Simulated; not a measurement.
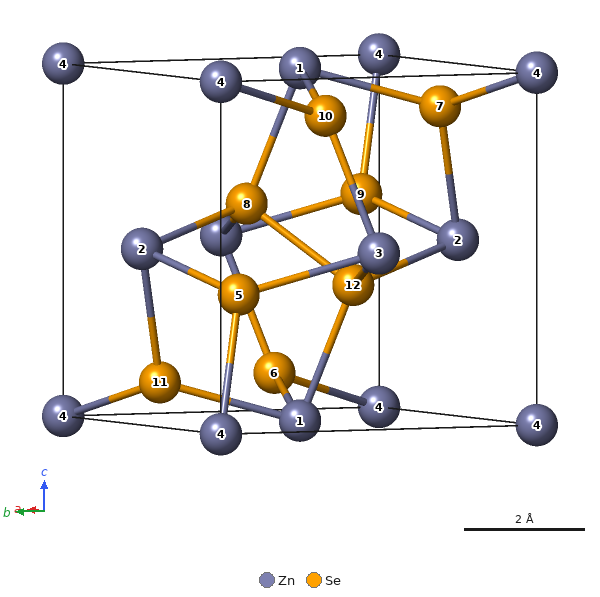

Figure 1. The structure (ball-and-stick view of the cell of the calculation, seen at an oblique angle; atoms are numbered from 1 in the order of the input). An atom can appear more than once, as a periodic image. Near neighbours in the periodic cell (some may lie outside the picture): Zn has 6 Se at 2.48 Å; Se has 1 Se at 2.30 Å and 3 Zn at 2.48 Å.

# ZnSe2: single-point calculation

ZnSe2 (Pa-3, 12 atoms in the cell), computed with DFT r2SCAN, scalar-relativistic, plane waves, PAW, no spin polarisation.

The structure derives from a Materials Project entry. It belongs to a series of runs on one base structure; here: band edges sought over the zone. Figures and captions count atoms from 1; the log counts them from 0 in places.

**Input**
```yaml
crystal:
  lattice:
    - [5.9141300477, 0.0, 0.0]
    - [0.0, 5.9141300477, 0.0]
    - [0.0, 0.0, 5.9141300477]
  atoms:
    - { symbol: Zn, position: [0.5, 0.5, 0.0] }
    - { symbol: Zn, position: [0.5, 0.0, 0.5] }
    - { symbol: Zn, position: [0.0, 0.5, 0.5] }
    - { symbol: Zn, position: [0.0, 0.0, 0.0] }
    - { symbol: Se, position: [0.1124996648, 0.8875003352, 0.3875003352] }
    - { symbol: Se, position: [0.8875003352, 0.3875003352, 0.1124996648] }
    - { symbol: Se, position: [0.3875003352, 0.1124996648, 0.8875003352] }
    - { symbol: Se, position: [0.6124996648, 0.6124996648, 0.6124996648] }
    - { symbol: Se, position: [0.8875003352, 0.1124996648, 0.6124996648] }
    - { symbol: Se, position: [0.1124996648, 0.6124996648, 0.8875003352] }
    - { symbol: Se, position: [0.6124996648, 0.8875003352, 0.1124996648] }
    - { symbol: Se, position: [0.3875003352, 0.3875003352, 0.3875003352] }
basis:
  ecutwfc: 500
kpoints:
  mp_grid: { grid: [6, 6, 6] }
  band_path: { path: [VBM, CBM], npoints: 2 }
hamiltonian:
  xc: r2scan
scf:
  occupations: { method: gaussian, width: 0.02 }
output:
  forces: true
  stress: true
  eigenvalues: true
checkpoint:
  read: start.run
  write: ck
  compress: false
  write_wavefunctions: false
  write_every: 100000
```

Machine: 2 threads of Intel Xeon (Sapphire Rapids), 192 GiB of memory available, shared host.

Launch command:
```bash
dft run input.yaml --threads 2 --pin off --max-ram 5120MiB --backend cpu --events-out ev --progress --plain --runs-dir out
```

**What the program printed**
```
Engine: dft, x86_64-unknown-linux-gnu
Pseudopotentials: kind: paw
Pseudopotential: Zn, paw, valence charge 12, recommended cutoff 500 eV (meta_gga), Zn.paw
Pseudopotential: Se, paw, valence charge 16, recommended cutoff 500 eV (meta_gga), Se.paw
Functional definition: r2SCAN
  parameter k0 = 0.174
  parameter k1 = 0.065
  parameter a1 = 4.9479
  exchange = r2scan_x(k0 = k0, k1 = k1, a1 = a1)
  correlation = r2scan_c
Crystal: 12 atoms, lattice volume = 206.858 Å³
Basis set: ecut = 500 eV, 5257 PW (Γ), exchange–correlation on 180×180×180 points (64 copies of the dense FFT grid, shifted against one another)
Bands: 106, of which v1, the nominal top of the filled ones, is band 88 counted from 1 (87 counted from 0)
Symmetry: 24 space group operations
Space group: Pa-3 (ITA 205), of the structure as read, at distance tolerance 5.9e-5 Å
k-points: 24 of 216
Non-local potential: Zn, projectors of the file, l = 0: 2, l = 1: 2, l = 2: 3, l = 3: 1
Non-local potential: Se, projectors of the file, l = 0: 2, l = 1: 2, l = 2: 3, l = 3: 1
PAW form: soft (Blöchl's): semilocal exchange-correlation on the pseudo side does not see the compensation charge
PAW frozen core: Zn, regenerated for the run's functional (the file was generated under x = pbe(κ = 0.804, μ = 0.2195149727645171), c = pbe(β = 0.06672455060314922))
PAW frozen core: Se, regenerated for the run's functional (the file was generated under x = pbe(κ = 0.804, μ = 0.2195149727645171), c = pbe(β = 0.06672455060314922))
PAW one-centre angular grid: Zn, 590 points (default); XC on 261 of its mesh's 2673 points in the sphere
PAW one-centre angular grid: Se, 590 points (default); XC on 160 Gauss nodes
Initial density: read from a saved state, or passed on in memory by an earlier SCF of this step, an earlier step, the calling program or the single point that the run made first
Initial wavefunctions: pseudopotential atomic-orbital guess
Functional: x = r2scan, c = r2scan; τ floored in thin density (d = 2e-4 eV/Å³)
iter 1 solved again at ethr=6.09e-9 eV; its pass at ethr=3.10e-3 eV (dr2=1.07e-5 eV) is discarded
SCF iter   1: F=—  HF=-57130.578085 eV  |F-HF|=—  |Δ(HF+E_count)|=         —  Δρ=2.24e-7  dr2=5.49e-11  dr2_τ=6.10e-12  ethr=6.09e-9  ⟨swp⟩=3.2  Hψ=17528  notcnv=0
eigensolver tolerance schedule: the retry pair's looser diagonalisation over-reported the residual by 195364.84 of it (diagonalisation noise at 0.62 of the residual, at the tolerance the schedule requests for it); recorded, not acted on — ethr = c·dr2/N_el stays at c = 1.0e-1
preconditioner: auto → Resta (q_TF=auto, 2.656 Å⁻¹)  ε∞=5.2  [insulator: Δε(μ)=0.547 eV  Ē_g=12.310 eV  σ=0.020 eV  W_gap=1.00  n_scr=80 (ndim 8)  ℏωp=25.3 eV  f_vac=0.000  D(μ)=0.00/eV (n_scr^D=0)  ε∞_Penn≈5.2]
SCF iter   2: F=-57130.578085 eV  HF=-57130.578085 eV  |F-HF|=7.28e-12  |Δ(HF+E_count)|=  2.47e-10  Δρ=8.44e-8  dr2=1.21e-11  dr2_τ=1.46e-12  ethr=1.00e-12  ⟨swp⟩=5.2  Hψ=8264  notcnv=0
SCF 1 converged in 2 iterations: F = -57130.578085 eV  dr2 = 1.21e-11
  greatest PAW one-centre occupation: 1.000 electrons in one spin orbital (limit 2), on the Se atom at site 10 (counted from 0), in its partial waves of l = 2
NSCF: frozen V_eff on 24 k-points
NSCF: frozen V_eff on 24 k-points
NSCF: frozen V_eff on 23 k-points
NSCF: frozen V_eff on 3 k-points
NSCF: frozen V_eff on 3 k-points
NSCF: frozen V_eff on 3 k-points
NSCF: frozen V_eff on 3 k-points
NSCF: frozen V_eff on 3 k-points
NSCF: frozen V_eff on 3 k-points
SCF converged after 2 iterations
Free energy (F): -57130.578085 eV
Harris-Foulkes:  -57130.578085 eV  (|F-HF|=7.28e-12)
Internal energy: -57130.578085 eV  (E = F + TS)
E sigma→0 (E₀):  -57130.578085 eV
Fermi energy:    12.839914 eV
--- Per-component energies (eV) ---
  E_band       = -2458.314369
  E_kinetic    = 1504.942697
  E_local      = -22972.427551  (includes V_loc(G=0)·N_el)
  E_nonlocal   = -2283.178432
  E_hartree    = 11154.697722
  E_xc         = -1297.796364
  E_vxc        = -1081.149675  (∫ρ·V_xc dr)
  E_paw        = -22802.347006  (= ΣΔE_a)
  E_vpaw       = 11.323304  (= ΣTr[D̂ρ^β])
  E_aug_tail   = -0.001883  (compensation charges beyond the density's cutoff)
  E_vtau       = 52.781958  (kinetic-family band-sum trace: ∫τ·v_τ [+ j·A + Jᵃ·Aᵃ] dr)
  E_ewald      = -20419.618630
  E_core_change = -14.848637  (= ΣΔE_core)
  E_smearing   = -0.000000  (= −TS)
  E_closure    = -0.000000  (closes the sum)
  Σ components = -57130.578085   (vs F -57130.578085, Δ=0.00e0)
--- Forces (eV/Å), atoms counted from 1 ---
  atom   1  Zn     0.00000000    -0.00000000    -0.00000000
  atom   2  Zn     0.00000000    -0.00000000     0.00000000
  atom   3  Zn     0.00000000    -0.00000000    -0.00000000
  atom   4  Zn     0.00000000    -0.00000000     0.00000000
  atom   5  Se     0.00113928    -0.00113928    -0.00113928
  atom   6  Se    -0.00113928    -0.00113928     0.00113928
  atom   7  Se    -0.00113928     0.00113928    -0.00113928
  atom   8  Se     0.00113928     0.00113928     0.00113928
  atom   9  Se    -0.00113928     0.00113928     0.00113928
  atom  10  Se     0.00113928     0.00113928    -0.00113928
  atom  11  Se     0.00113928    -0.00113928     0.00113928
  atom  12  Se    -0.00113928    -0.00113928    -0.00113928
  max |Σ_I F_I| component: 5.20e-18 eV/Å
--- Stress (GPa, compression-positive) ---
       20.062533       0.000000       0.000000
        0.000000      20.062533       0.000000
        0.000000       0.000000      20.062533
  P = ⅓ Tr σ = 20.0625 GPa (200.625 kbar)
--- Band table (eV; the first three rows and the last of 24) ---
  k-point 0: bands = ["-37.0191", "-37.0191", "-37.0191", "-37.0182", "-36.9091", "-36.9091", "-36.9091", "-36.9080", "-36.9080", "-36.9073", "-36.9073", "-36.9073", "-36.9064", "-36.9048", "-36.9048", "-36.9048", "-36.8721", "-36.8721", "-36.8721", "-36.8721", "-36.8721", "-36.8716", "-36.8716", "-36.8716", "-36.7109", "-36.7109", "-36.7109", "-36.7102", "-36.7102", "-36.7102", "-36.7092", "-36.7092", "-36.7071", "-36.7071", "-36.7071", "-36.7063", "-36.7063", "-36.7058", "-36.7058", "-36.7058", "-5.0539", "-3.3416", "-3.3416", "-3.3416", "-0.9261", "-0.9261", "-0.9261", "0.0923", "4.1836", "4.1836", "4.1836", "4.4549", "4.4549", "4.4549", "4.4862", "4.4862", "4.8478", "4.8478", "4.8478", "4.9450", "4.9450", "4.9596", "4.9596", "4.9596", "4.9654", "5.0281", "5.0281", "5.0281", "6.0129", "6.0129", "6.0129", "6.1038", "6.1038", "6.1038", "6.8231", "6.8231", "6.8674", "7.5940", "7.5940", "7.5940", "9.0116", "9.0116", "9.0116", "11.4998", "11.4998", "11.4998", "12.5662", "12.5662", "13.1131", "15.2575", "15.2575", "15.2575", "15.6045", "17.6702", "17.6702", "17.6702", "18.4770", "18.4770", "18.4770", "19.7951", "19.7951", "19.7951", "19.8231", "19.8231", "19.8231", "19.8923"]
  k-point 1: bands = ["-37.0191", "-37.0191", "-37.0191", "-37.0182", "-36.9090", "-36.9090", "-36.9090", "-36.9080", "-36.9079", "-36.9074", "-36.9074", "-36.9074", "-36.9063", "-36.9049", "-36.9048", "-36.9048", "-36.8721", "-36.8721", "-36.8721", "-36.8721", "-36.8721", "-36.8716", "-36.8716", "-36.8716", "-36.7109", "-36.7109", "-36.7108", "-36.7102", "-36.7102", "-36.7101", "-36.7093", "-36.7093", "-36.7071", "-36.7071", "-36.7071", "-36.7064", "-36.7063", "-36.7059", "-36.7059", "-36.7059", "-4.9685", "-3.5064", "-3.3254", "-3.3242", "-0.9050", "-0.8928", "-0.8889", "-0.0255", "4.2062", "4.2183", "4.2615", "4.4629", "4.4728", "4.4829", "4.4854", "4.4902", "4.8139", "4.8151", "4.8263", "4.9139", "4.9326", "4.9333", "4.9375", "4.9410", "4.9540", "4.9649", "5.0148", "5.0203", "5.3652", "5.6849", "5.8152", "6.0303", "6.4582", "6.5603", "6.7491", "6.9250", "7.3832", "7.5368", "7.9816", "8.1321", "8.7219", "9.0637", "9.3127", "11.2666", "11.5537", "11.7281", "11.8532", "12.5485", "13.4430", "14.5747", "14.9824", "15.0886", "15.9924", "17.4691", "17.4951", "17.8202", "18.2904", "18.4509", "18.6702", "18.7249", "18.7347", "19.4165", "19.7632", "20.1538", "20.2888", "20.2975"]
  k-point 2: bands = ["-37.0191", "-37.0191", "-37.0189", "-37.0184", "-36.9088", "-36.9088", "-36.9088", "-36.9083", "-36.9078", "-36.9076", "-36.9076", "-36.9075", "-36.9060", "-36.9052", "-36.9048", "-36.9048", "-36.8721", "-36.8721", "-36.8720", "-36.8720", "-36.8720", "-36.8717", "-36.8716", "-36.8716", "-36.7108", "-36.7108", "-36.7105", "-36.7103", "-36.7103", "-36.7099", "-36.7097", "-36.7094", "-36.7069", "-36.7069", "-36.7069", "-36.7065", "-36.7062", "-36.7060", "-36.7060", "-36.7059", "-4.7212", "-3.8982", "-3.2913", "-3.2891", "-0.8566", "-0.8313", "-0.7837", "-0.2985", "4.2273", "4.2392", "4.3261", "4.4211", "4.4792", "4.5015", "4.5559", "4.5967", "4.6861", "4.7302", "4.7550", "4.8372", "4.8470", "4.8716", "4.8880", "4.9076", "4.9559", "4.9602", "4.9890", "4.9975", "5.1520", "5.2980", "5.7197", "5.8784", "6.4300", "6.9204", "6.9724", "7.1954", "7.9389", "8.0532", "8.0655", "8.8961", "9.0616", "9.4422", "9.4551", "10.5600", "10.9718", "11.3508", "12.1120", "12.4725", "13.8137", "14.1307", "14.4026", "14.6740", "16.3548", "16.4069", "16.7442", "17.7763", "17.9376", "18.0044", "18.2521", "18.7121", "19.3684", "19.3975", "20.0514", "20.4251", "20.5913", "20.6121"]
  k-point 23: bands = ["-37.0188", "-37.0188", "-37.0188", "-37.0188", "-36.9090", "-36.9090", "-36.9090", "-36.9090", "-36.9075", "-36.9075", "-36.9075", "-36.9075", "-36.9050", "-36.9050", "-36.9050", "-36.9050", "-36.8721", "-36.8721", "-36.8721", "-36.8721", "-36.8717", "-36.8717", "-36.8717", "-36.8717", "-36.7103", "-36.7103", "-36.7103", "-36.7103", "-36.7099", "-36.7099", "-36.7099", "-36.7099", "-36.7071", "-36.7071", "-36.7071", "-36.7071", "-36.7059", "-36.7059", "-36.7059", "-36.7059", "-3.6768", "-3.6768", "-3.6768", "-3.6768", "-1.1721", "-1.1721", "-1.1721", "-1.1721", "4.0801", "4.0801", "4.0801", "4.0801", "4.3774", "4.3774", "4.3774", "4.3774", "4.8898", "4.8898", "4.8898", "4.8898", "4.9372", "4.9372", "4.9372", "4.9372", "4.9905", "4.9905", "4.9905", "4.9905", "6.6634", "6.6634", "6.6634", "6.6634", "6.9743", "6.9743", "6.9743", "6.9743", "9.2017", "9.2017", "9.2017", "9.2017", "9.4849", "9.4849", "9.4849", "9.4849", "10.2995", "10.2995", "10.2995", "10.2995", "13.7567", "13.7567", "13.7567", "13.7567", "16.4615", "16.4615", "16.4615", "16.4615", "17.9037", "17.9037", "17.9037", "17.9037", "19.4079", "19.4079", "19.4079", "19.4079", "20.0825", "20.0825"]
```

**Summary**

| quantity | value |
| --- | --- |
| outcome | converged |
| space group (tolerance 0.01 Å) | Pa-3 (205) |
| electrons treated | 176 |
| free energy | −57130.5781 eV |
| Fermi energy | 12.840 eV |
| gap on the k-point mesh | 0.55 eV |
| gap on the band path | 0.55 eV |
| pressure | 20.06 GPa |
| largest force (length of the vector) | 0.002 eV/Å |
| wall time | 59 s (CPU time 1.9 min) |
| peak memory | 1.2 GiB |

**Notes**

The cell is under a pressure of 20 GPa at this level, so it is not at its volume of zero pressure.
